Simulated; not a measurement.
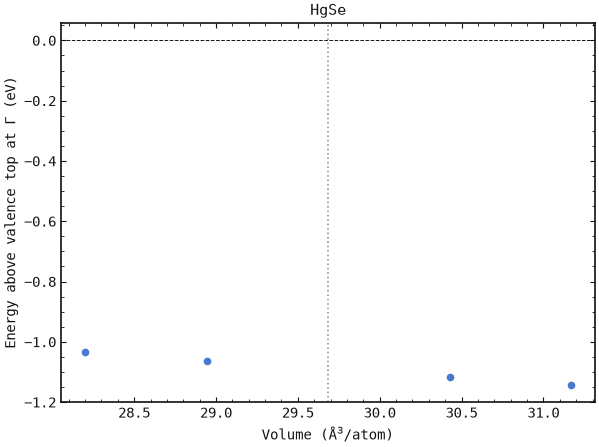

Lowest conduction level at Γ, counted from the valence-band top at Γ. A negative value at Γ means that the s-like level, then filled, lies under the p-like triplet: the bands are inverted and there is no gap. One run is left out (dotted line).

System: zincblende HgSe, space group F-43m (No. 216), 2 atoms in the primitive cell. The cell is scaled uniformly. Level of theory: PBEsol, built-in PAW set, no spin polarisation, no spin-orbit coupling, 10×10×10 k mesh, 420 eV cutoff, Fermi-Dirac smearing of 0.05 eV.

```
       volume  Γ (eV)  pressure (GPa)
28.20 Å³/atom   −1.03             1.2
28.94 Å³/atom   −1.06            −0.2
30.43 Å³/atom   −1.12            −2.4
31.17 Å³/atom   −1.14            −3.3
```

Q: Estimate the values at 29.69 Å³/atom.

A: A fit through the other points against the logarithm of the volume gives −1.09 eV at Γ (a straight line). The run itself gives −1.09 eV, within 0.01 eV of the estimate.

Q: What is the deformation potential dE/d ln V?

A: A straight line against ln V has a slope of −1.1 eV at Γ.

The PAW data sets were made with another functional. Spin-orbit coupling is left out, which matters for Hg and Se. The cell is a database's computed one.

Cost: 5 timed runs behind this (inputs of 2 atoms) needed 4.3 to 23 s of wall time each (median 5.8 s), on one thread of AMD EPYC 7R43 (Zen 3). Launch command: `dft run input.yaml --threads 1 --pin off --max-ram 2048MiB --backend cpu --events-out ev --progress --plain --runs-dir out`. The hosts were shared with other jobs. The program was a development build.
